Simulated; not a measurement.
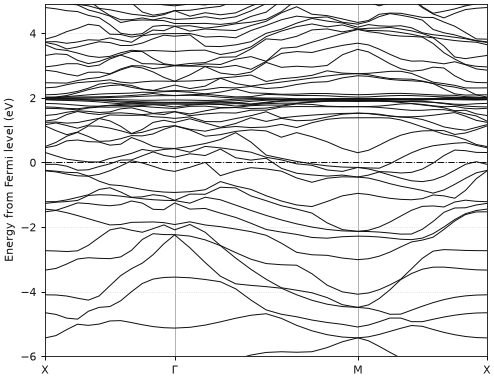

Band structure of a (001) slab cut from LaAl₄ (Immm), ended by Al planes, 10 atoms in the cell. Computed with an electronic-structure code: DFT PBE, scalar-relativistic, plane waves, PAW, no spin polarisation, 8×8×1 k mesh, 420 eV cutoff, Gaussian smearing of 0.1 eV. Energies are counted from the Fermi level.

A metal: bands cross the Fermi level along this path. Bands cross the Fermi level on every line of the path. At Γ the nearest levels lie 0.28 eV below and 0.16 eV above the Fermi level.

The PBE single point behind this (10 atoms in its input) took 2 min of wall time on 2 threads of Arm Neoverse V1, with a peak memory of 1.2 GiB. The host was shared, so the time is rough. The program was a development build.
